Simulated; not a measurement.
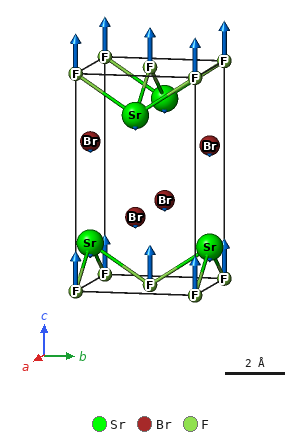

One vibrational mode of solid SrBrF at the zone centre. The blue arrows give the relative displacements of the atoms. A ball-and-stick model of the cell of the calculation, seen slightly off an axis. Only the shorter bonds are drawn.

These are results of an electronic-structure code, DFT PBE, scalar-relativistic, plane waves, PAW, not measurements.

Input file:
```yaml
crystal:
  lattice:
    - [4.2387976368, 0.0, 0.0]
    - [0.0, 4.2387976368, 0.0]
    - [0.0, 0.0, 7.5793627601]
  atoms:
    - { symbol: Sr, position: [0.0, 0.5, 0.8173192337] }
    - { symbol: Sr, position: [0.5, 0.0, 0.1826807663] }
    - { symbol: Br, position: [0.5, 0.0, 0.6497250097] }
    - { symbol: Br, position: [0.0, 0.5, 0.3502749903] }
    - { symbol: F, position: [0.5, 0.5, 0.0] }
    - { symbol: F, position: [0.0, 0.0, 0.0] }
basis:
  ecutwfc: 420
kpoints:
  mp_grid: { grid: [6, 6, 4] }
hamiltonian:
  xc: pbe
scf:
  occupations: { method: gaussian, width: 0.05 }
output:
  eigenvalues: true
phonons:
  method: fd
  supercell: [1, 1, 1]
  amplitude: 0.02
  eigenvectors: true
  dielectric: false
```

Command:
```bash
dft run input.yaml --threads 2 --pin off --max-ram 5120MiB --backend cpu --events-out ev --progress --plain --runs-dir out
```

Frequencies are those without the non-analytic (LO–TO) term.

> What mode is this, and where does it lie in the spectrum?

This is the A₂u mode at 277 cm⁻¹, the highest optical level, infrared-active by symmetry. The F sublattice moves against the Sr and Br sublattices, along c; the kinetic energy is shared as F 90 %, Sr 6 %, Br 4 %.

Cost: the PBE phonon run behind this took 53 s (wall time) on 2 threads of Arm Neoverse V1, with a peak memory of 0.54 GiB. The host was shared, and the program was a development build.
